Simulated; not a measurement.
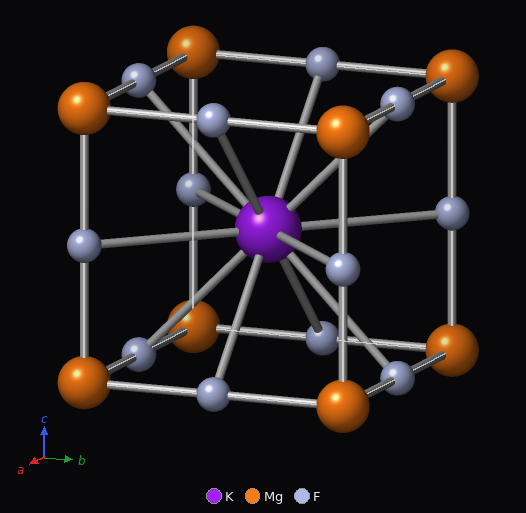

We look at a ball-and-stick model of the crystal slightly off an axis. The wireframe shows the conventional unit cell.

The box has a = 4.054 Å, b = 4.054 Å, c = 4.054 Å, α = 90.00°, β = 90.00°, γ = 90.00°.

What is the formula unit?

KMgF3. The cell holds 1 K, 1 Mg, 3 F, counting shared atoms by their share.

What space-group symmetry does the structure have?

Pm-3m (No. 221), with K on 1b, Mg on 1a and F on 3d.

Which prototype does it follow?

Cubic perovskite.

What is the topology of the bonding, in broad terms?

The bonds build a three-dimensional framework.

Origin of the cell: a structure listed in the Materials Project. What is shown is the relaxed result from DFT PBE, scalar-relativistic, plane waves, PAW.

The PBE cell relaxation behind this (5 atoms in its input) took 5.6 s of wall time on 8 threads of Arm Neoverse N1, with a peak memory of 0.39 GiB. The host was shared, so the time is rough. The program was a development build.
